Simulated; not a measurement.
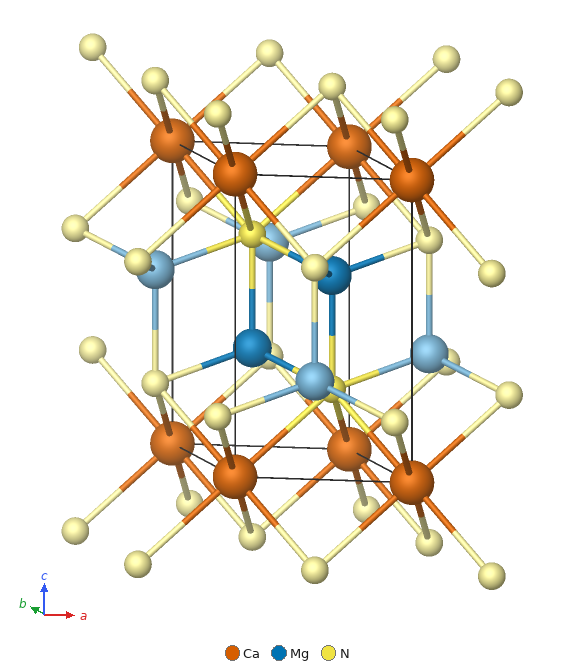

Drawn in the ball-and-stick manner and seen slightly off an axis. Lines trace the edges of the conventional unit cell. The bonded neighbours beyond the faces are included, in fainter colours.

CaMg$_{2}$N$_{2}$, CaAl₂Si₂ type, space group P-3m1 (No. 164), a = 3.555 Å, b = 3.555 Å, c = 6.117 Å, α = 90.00°, β = 90.00°, γ = 120.00°. The initial geometry was a structure listed in the Materials Project. Earlier steps of the study may have refined or changed the cell and positions. An electronic-structure calculation with the program was run on it.

This one geometry was computed with an electronic-structure code (DFT, plane waves, PAW) at three levels of theory: r2SCAN, PBEsol and PBE.

**Which level gives the highest pressure at this volume, and what does that say about its equilibrium volume?**

Highest: PBE (0.0 GPa), which points to the largest equilibrium volume. Lowest, with the smallest volume: r2SCAN (-2.6 GPa) and PBEsol (-2.9 GPa). Levels within 0.5 GPa of each other can't be told apart.

**How does the band gap change with the level of theory?**

PBEsol: a gap of 1.96 eV, direct; PBE: a gap of 2.02 eV, direct; r2SCAN: a gap of 2.59 eV, direct.

**Collect the results in a table.**

| level | cutoff (eV) | k-mesh of the run's cell | gap (eV) | pressure (GPa) |
| --- | --- | --- | --- | --- |
| r2SCAN | 500 | 9×9×6 | 2.59 | -2.6 |
| PBEsol | 420 | 9×9×6 | 1.96 | -2.9 |
| PBE | 420 | 9×9×6 | 2.02 | 0.0 |

Gaps are taken on the k-mesh, the band path or extra points of each run.

Wall-clock times with 5 atoms in the input: PBE single point, 45 s; PBEsol single point, 47 s; r2SCAN single point, 67 s. They ran on one thread (processor not recorded). This isn't a like-for-like benchmark. The program was a development build.
